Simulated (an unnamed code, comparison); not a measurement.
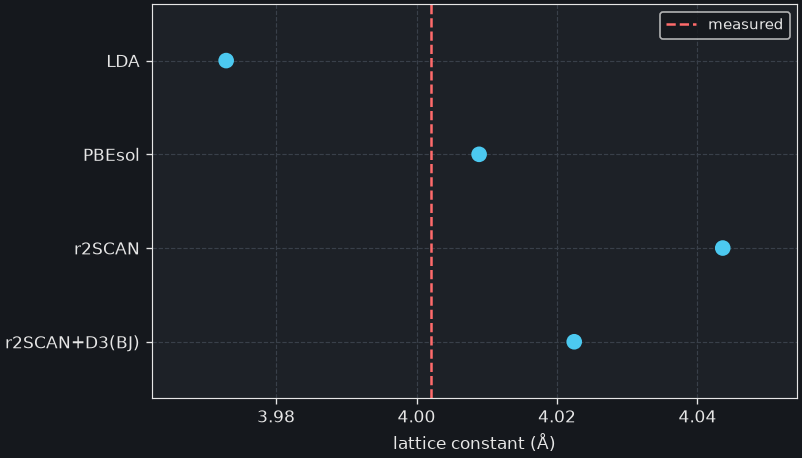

Caption: Lattice constant a (R3m, standard setting, hexagonal axes) by several levels of theory beside the measured value for InSe, space group R3m (No. 160).

The measurement: X-ray diffraction, Cu K-alpha; Bridgman-grown crystal from In-rich melt.

Settings: LDA: 420 eV, k mesh 12×12×12, own relaxed cell; PBEsol: 420 eV, k mesh 12×12×12, own relaxed cell; r2SCAN: 500 eV, k mesh 9×9×9, own relaxed cell; r2SCAN+D3(BJ): 500 eV, k mesh 9×9×9, own relaxed cell.

The measured value is 4.002 Å. Nearest: PBEsol. From nearest to farthest: PBEsol 4.009 (+0.2 %); r2SCAN+D3(BJ) 4.022 (+0.5 %); LDA 3.973 (−0.7 %); r2SCAN 4.044 (+1.0 %) (values in Å). The measurement lies within the span of the levels.

Computed with the unnamed code: density functional and related methods for the ideal system with static nuclei, beside a published experiment.

Keep in mind: about the measurement and the calculation: same in-plane hexagonal lattice constant of the same polytype; measured presumably at room temperature, computed with static nuclei.

Notes kept with the whole set of runs made for this paper; some concern runs or levels that aren't shown here:
- Warning in the output of r2SCAN+D3(BJ) probe on 6×6×6, r2SCAN+D3(BJ) relax on 9×9×9, r2SCAN+D3(BJ) tight on 9×9×9: Warning: the engine holds no damping parameters fitted to this dispersion correction and functional, so the run takes those fitted to r2scan beside the three-body term, which d3bj leaves out (hamiltonian.dispersion, under Limitations)
- The runs used are flagged as follows: the dispersion damping is borrowed from a related functional (r2SCAN+D3(BJ) probe on 6×6×6, r2SCAN+D3(BJ) relax on 9×9×9, r2SCAN+D3(BJ) tight on 9×9×9).
- A check of the database entry that serves as start cell says: c about 1.5 % long. It is no reference to that extent; relaxed levels don't depend on it.
- Plain PBE (with or without D3, U or spin-orbit coupling) is not among the levels shown.

Wall times with 4 atoms in the input, where recorded: LDA single point, 2.1 s on 4 threads; PBEsol single point, 4.7 s on 2 threads; r2SCAN+D3(BJ) single point, 8.5 s on 4 threads; r2SCAN cell relaxation, 29 s on 4 threads; r2SCAN+D3(BJ) cell relaxation (2 runs), 98 s to 1.9 min each on 4 threads; LDA cell relaxation, 2.1 min on 4 threads; PBEsol cell relaxation, 3.6 min on 2 threads. They ran on various AMD EPYC, Arm Neoverse and Intel Xeon processors. This isn't a like-for-like benchmark. The hosts were shared, and the unnamed code was a development build.
